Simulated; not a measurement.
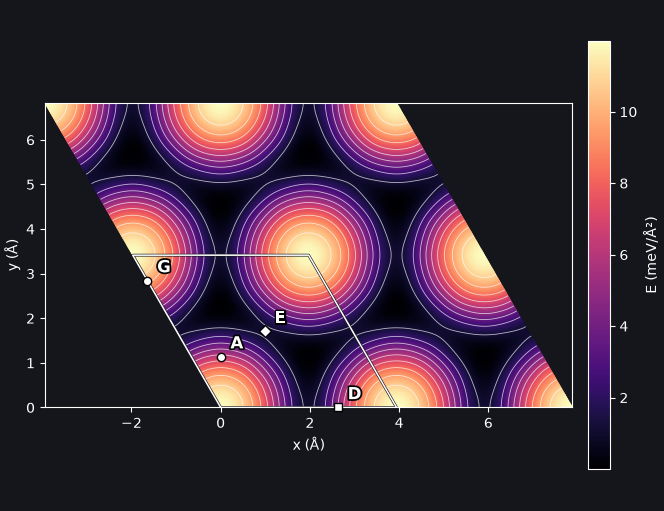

A bilayer of two TePt sheets, the upper one turned by 180 degrees about the normal (8 atoms in the cell). The upper layer of a bilayer is slid over the lower one; relaxed at each slide: the heights of all atoms; the origin of the map has Te5 above Te4. Places are given modulo a cell vector. The map is drawn in real space over the plane of the slide. The grid has 6 × 6 points; 7 points were computed and 29 follow by symmetry. Energies are in meV/Å², from the lowest grid point. Computed with DFT PBE+D3(BJ), scalar-relativistic, plane waves, PAW. Settings: cutoff 420 eV, k-mesh 9×9×1, gaussian smearing 0.1 eV, no spin polarisation.

The picture shows a smooth colour map with a few white contour lines, the outline of one cell of the 2 × 2 shown, lettered points. Between grid points the surface is interpolated.

**What kind of point is each of A, D, E: minimum, saddle, maximum or slope?**

A: on a slope; D: on a slope; E: saddle point. (In these two coordinates alone; a stationary point may lie a little off the grid point.)

**Rank the lettered points by energy, lowest first.**

E (1.0 meV/Å²), D (4.8 meV/Å²), A (6.4 meV/Å²), G (10.0 meV/Å²).

PAW datasets: the set soft_1.

The run behind this (8 atoms in its input) took 73 min of wall time on one thread of Arm Neoverse V1. The command was `dft run input.yaml --threads 1 --pin off --max-ram 3072MiB --backend cpu --events-out ev --progress --plain --runs-dir out`. The host was shared, and the program was a development build.
